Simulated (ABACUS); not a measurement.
TiO2: band-structure run (part 2 of 2)

TiO2 (I4₁/amd, 6 atoms in the cell); Kohn-Sham DFT of a periodic cell, LDA, GBRV ultrasoft 1.5 LDA, no spin polarisation (ABACUS 3.10.1); cutoff 544.23 eV, fermi-dirac of 0.05 eV. The structure derives from an entry of the Crystallography Open Database. It belongs to a series of runs on one base structure; here: bands on the converged density.

Geometry of the input (Å; fractional positions):
```
-1.8921  1.8921  4.7573
1.8921  -1.8921  4.7573
1.8921  1.8921  -4.7573
Ti 0.7500  0.2500  0.5000
Ti 0.0000  0.0000  0.0000
O  0.7919  0.7919  0.0000
O  0.5419  0.0419  0.5000
O  0.9581  0.4581  0.5000
O  0.2081  0.2081  0.0000
```

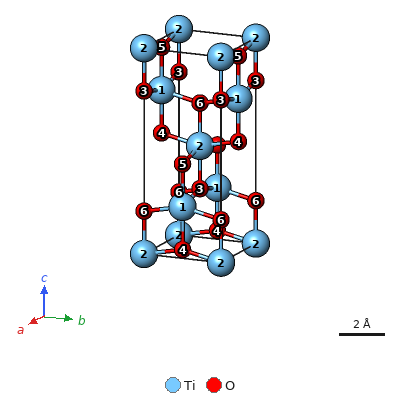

**Figure 1.** The structure (ball-and-stick view of the cell 2 times as large as that of the calculation, set on its symmetry axes, seen at an oblique angle; atoms are numbered from 1 in the order of the input). An atom can appear more than once, as a periodic image.

## What the program printed, continued
```
 PW ALGORITHM --------------- ION=   1  ELEC=   1--------------------------------
 k(1/68) Iter steps (avg)=7 threshold=1e-07
 k(2/68) Iter steps (avg)=7 threshold=1e-07
 k(3/68) Iter steps (avg)=7 threshold=1e-07
 k(4/68) Iter steps (avg)=8 threshold=1e-07
 k(5/68) Iter steps (avg)=8 threshold=1e-07
 k(6/68) Iter steps (avg)=11 threshold=1e-07
 k(7/68) Iter steps (avg)=10 threshold=1e-07
 k(8/68) Iter steps (avg)=11 threshold=1e-07
 k(9/68) Iter steps (avg)=11 threshold=1e-07
 k(10/68) Iter steps (avg)=11 threshold=1e-07
 k(11/68) Iter steps (avg)=11 threshold=1e-07
 k(12/68) Iter steps (avg)=12 threshold=1e-07
 k(13/68) Iter steps (avg)=11 threshold=1e-07
 k(14/68) Iter steps (avg)=15 threshold=1e-07
 k(15/68) Iter steps (avg)=14 threshold=1e-07
 k(16/68) Iter steps (avg)=12 threshold=1e-07
 k(17/68) Iter steps (avg)=11 threshold=1e-07
[... levels at 17 k points of this process ...]

 Density error is 0.00000000000
                          Error Threshold = 1.00000000000e-07
----------------------------------------------------------
     Energy           Rydberg                 eV
----------------------------------------------------------
 E_KohnSham     -368.4948872554      -5013.6301505414
 E_KS(sigma->0) -368.4948872554      -5013.6301505411
 E_Harris       -368.4948872554      -5013.6301505414
 E_band         -34.2787865050       -466.3868169934
 E_one_elec     -160.9247664151      -2189.4937725639
 E_Hartree      101.0084764951       1374.2908266321
 E_xc           -64.4017280043       -876.2304619041
 E_Ewald        -244.1768693311      -3322.1967427049
 E_entropy(-TS) -0.0000000000        -0.0000000006
 E_descf        0.0000000000         0.0000000000
 E_exx          0.0000000000         0.0000000000
 E_Fermi        0.5881518863         8.0022169433
----------------------------------------------------------

 charge density convergence is achieved
 final etot is -5013.6301505 eV
 EFERMI = 8.0022169433 eV

 STATE ENERGY(eV) AND OCCUPATIONS    NSPIN == 1
 1/17 kpoint (Cartesian) = 0.0000 0.0000 0.0000 (1971 pws)
       1       -48.7700      0.0294118
       2       -48.7042      0.0294118
       3       -25.5874      0.0294118
       4       -25.3367      0.0294118
       5       -25.3367      0.0294118
       6       -25.2605      0.0294118
       7       -25.2605      0.0294118
       8       -25.1706      0.0294118
       9       -10.4006      0.0294118
      10       -9.33502      0.0294118
      11       -9.17005      0.0294118
      12       -8.82839      0.0294118
      13        2.97671      0.0294118
      14        3.08776      0.0294118
      15        3.08776      0.0294118
      16        3.47259      0.0294118
      17        4.83091      0.0294118
      18        4.83091      0.0294118
      19        4.90262      0.0294118
      20        6.18637      0.0294118
      21        6.18637      0.0294118
      22        6.18649      0.0294118
      23        6.47422      0.0294118
      24        6.47422      0.0294118
      25        8.98013    9.42910e-11
      26        9.75074    1.90987e-17
      27        10.8987    2.04359e-27
      28        10.8987    2.04359e-27
      29        10.9363    9.61761e-28
      30        10.9363    9.61761e-28
      31        12.0646    1.52561e-37
      32        12.3403    6.14735e-40
      33        12.3607    4.08543e-40
      34        13.2250    1.27143e-47
      35        14.3520    2.06706e-57

 2/17 kpoint (Cartesian) = 0.12020 -0.12020 0.0000 (1987 pws)
       1       -48.7687      0.0294118
       2       -48.7051      0.0294118
       3       -25.5864      0.0294118
       4       -25.3504      0.0294118
       5       -25.3409      0.0294118
       6       -25.2678      0.0294118
       7       -25.2604      0.0294118
       8       -25.1677      0.0294118
       9       -10.3307      0.0294118
      10       -9.29161      0.0294118
      11       -9.14089      0.0294118
      12       -8.80791      0.0294118
      13        2.93380      0.0294118
      14        2.95871      0.0294118
      15        3.00839      0.0294118
      16        3.47539      0.0294118
      17        4.68883      0.0294118
      18        4.90576      0.0294118
      19        4.98736      0.0294118
      20        6.01696      0.0294118
      21        6.03872      0.0294118
      22        6.10967      0.0294118
      23        6.19947      0.0294118
      24        6.57315      0.0294118
      25        9.30680    1.37100e-13
      26        9.79764    7.47587e-18
      27        10.5897    9.85802e-25
      28        10.7828    2.07312e-26
      29        10.7908    1.76751e-26
      30        10.9062    1.75697e-27
      31        12.4485    7.05200e-41
      32        12.4557    6.11533e-41
      33        12.6831    6.47292e-43
      34        13.3444    1.16684e-48
      35        14.5938    1.64062e-59

 3/17 kpoint (Cartesian) = 0.24039 -0.24039 0.0000 (1978 pws)
       1       -48.7647      0.0294118
       2       -48.7077      0.0294118
       3       -25.5838      0.0294118
       4       -25.3849      0.0294118
       5       -25.3521      0.0294118
       6       -25.2877      0.0294118
       7       -25.2592      0.0294118
       8       -25.1634      0.0294118
       9       -10.1325      0.0294118
      10       -9.17544      0.0294118
      11       -9.05869      0.0294118
      12       -8.75257      0.0294118
      13        2.61042      0.0294118
      14        2.81506      0.0294118
      15        2.90240      0.0294118
      16        3.51875      0.0294118
      17        4.36208      0.0294118
      18        4.90319      0.0294118
      19        5.06496      0.0294118
      20        5.38732      0.0294118
      21        5.60481      0.0294118
      22        5.77527      0.0294118
      23        6.29653      0.0294118
      24        6.69052      0.0294118
      25        9.84787    2.73791e-18
      26        9.95932    2.94691e-19
      27        10.1693    4.41611e-21
      28        10.5959    8.71378e-25
      29        10.6496    2.97363e-25
      30        10.9805    3.97747e-28
      31        12.6321    1.79295e-42
      32        13.1868    2.72577e-47
      33        13.2479    8.03128e-48
      34        13.6090    5.86402e-51
      35        15.2341    4.49661e-65

 4/17 kpoint (Cartesian) = 0.36059 -0.36059 0.0000 (1954 pws)
       1       -48.7585      0.0294118
       2       -48.7120      0.0294118
       3       -25.5798      0.0294118
       4       -25.4291      0.0294118
       5       -25.3664      0.0294118
       6       -25.3153      0.0294118
       7       -25.2540      0.0294118
       8       -25.1642      0.0294118
       9       -9.83967      0.0294118
      10       -9.02679      0.0294118
      11       -8.93888      0.0294118
      12       -8.67981      0.0294118
      13        2.31348      0.0294118
      14        2.60501      0.0294118
      15        2.80220      0.0294118
      16        3.65542      0.0294118
      17        4.04040      0.0294118
      18        4.40085      0.0294118
      19        4.49859      0.0294118
      20        4.95464      0.0294118
      21        5.10620      0.0294118
      22        5.97694      0.0294118
      23        6.34511      0.0294118
      24        6.70135      0.0294118
      25        9.87692    1.53120e-18
      26        10.0526    4.55740e-20
      27        10.4183    3.03787e-23
      28        10.6627    2.29180e-25
      29        10.6856    1.44917e-25
      30        11.2488    1.85697e-30
      31        12.8320    3.29128e-44
      32        13.7000    9.50852e-52
      33        13.8314    6.86981e-53
      34        13.8765    2.78964e-53
      35        16.1423    5.81195e-73

 5/17 kpoint (Cartesian) = 0.48079 -0.48079 0.0000 (1972 pws)
       1       -48.7507      0.0294118
       2       -48.7178      0.0294118
       3       -25.5734      0.0294118
       4       -25.4739      0.0294118
       5       -25.3791      0.0294118
       6       -25.3438      0.0294118
       7       -25.2430      0.0294118
       8       -25.1726      0.0294118
       9       -9.50508      0.0294118
      10       -8.90508      0.0294118
      11       -8.80531      0.0294118
      12       -8.61505      0.0294118
      13        2.16231      0.0294118
      14        2.47374      0.0294118
      15        2.67346      0.0294118
      16        3.68786      0.0294118
      17        3.79815      0.0294118
      18        3.80402      0.0294118
      19        3.96576      0.0294118
      20        4.29648      0.0294118
      21        4.87598      0.0294118
      22        5.98162      0.0294118
      23        6.35678      0.0294118
      24        6.84637      0.0294118
      25        9.96557    2.60039e-19
      26        10.2502    8.76697e-22
      27        10.3943    4.90921e-23
      28        10.7472    4.22671e-26
      29        11.2465    1.94706e-30
      30        11.5674    3.17562e-33
      31        13.0488    4.30702e-46
      32        13.8958    1.89575e-53
      33        13.9937    2.67289e-54
      34        14.3462    2.31951e-57
      35        17.1931    4.33587e-82

 6/17 kpoint (Cartesian) = 0.60099 -0.60099 0.0000 (1962 pws)
       1       -48.7421      0.0294118
       2       -48.7251      0.0294118
       3       -25.5620      0.0294118
       4       -25.5129      0.0294118
       5       -25.3853      0.0294118
       6       -25.3674      0.0294118
       7       -25.2264      0.0294118
       8       -25.1876      0.0294118
       9       -9.19363      0.0294118
      10       -8.87234      0.0294118
      11       -8.68633      0.0294118
      12       -8.58494      0.0294118
      13        2.21414      0.0294118
      14        2.49362      0.0294118
      15        2.56646      0.0294118
      16        3.12327      0.0294118
      17        3.29609      0.0294118
      18        3.36565      0.0294118
      19        4.10829      0.0294118
      20        4.33903      0.0294118
      21        4.56327      0.0294118
      22        5.41994      0.0294118
      23        6.69978      0.0294118
      24        6.95841      0.0294118
      25        10.1101    1.44354e-20
      26        10.3548    1.08107e-22
      27        10.5464    2.34325e-24
      28        10.8063    1.29518e-26
      29        11.6557    5.42942e-34
      30        11.7977    3.17502e-35
      31        13.3015    2.74999e-48
      32        13.7926    1.49175e-52
      33        14.2134    3.30171e-56
      34        14.5143    8.04678e-59
      35        18.2711        0.00000

[... levels at 11 further k points ...]

 --------------------------------------------
 !FINAL_ETOT_IS -5013.630150541357 eV
 --------------------------------------------

 Output bands in file: OUT.TiO2/BANDS_1.dat
```

## Standard output
```
ABACUS v3.10.1

               Atomic-orbital Based Ab-initio Computation at UStc

%%%%%%%%%%%%%%%%%%%%%%%%%%%%%%%%%%%%%%%%%%%%%%%%%%%%%%%%%%%%%%%%%%%%%%%%%%%%%%%%%%%%%%%%%%%%%%%%%%%%%%%%%
 Warning: the number of valence electrons in pseudopotential > 4 for Ti: [Ar] 3d2 4s2
 Pseudopotentials with additional electrons can yield (more) accurate outcomes, but may be less efficient.
 If you're confident that your chosen pseudopotential is appropriate, you can safely ignore this warning.
%%%%%%%%%%%%%%%%%%%%%%%%%%%%%%%%%%%%%%%%%%%%%%%%%%%%%%%%%%%%%%%%%%%%%%%%%%%%%%%%%%%%%%%%%%%%%%%%%%%%%%%%%

 UNIFORM GRID DIM        : 45 * 45 * 45
 UNIFORM GRID DIM(BIG)   : 60 * 60 * 60
 UNIFORM GRID DIM(DENSE) : 60 * 60 * 60
 ---------------------------------------------------------
 ---------------------------------------------------------
 SPIN    KPOINTS         PROCESSORS  THREADS
 1       68              4           4
 ---------------------------------------------------------
 Use plane wave basis
 ---------------------------------------------------------
 ELEMENT NATOM       XC
 Ti      2
 O       4
 ---------------------------------------------------------
 Initial plane wave basis and FFT box
 ---------------------------------------------------------
 -------------------------------------------
 NONSELF-CONSISTENT :
 -------------------------------------------
 START CHARGE      : file
 ITER       ETOT/eV          EDIFF/eV         DRHO
 DA1     -5.01363015e+03   0.00000000e+00   0.0000e+00
```

## Key numbers

| quantity | value |
| --- | --- |
| outcome | converged |
| space group (tolerance 0.01 Å) | I4₁/amd (141) |
| electrons treated | 48 |
| gap on the band path | 2.02 eV |

Hardware: 4 MPI ranks of Intel Xeon 6975P-C (Granite Rapids). The host was shared with other jobs.
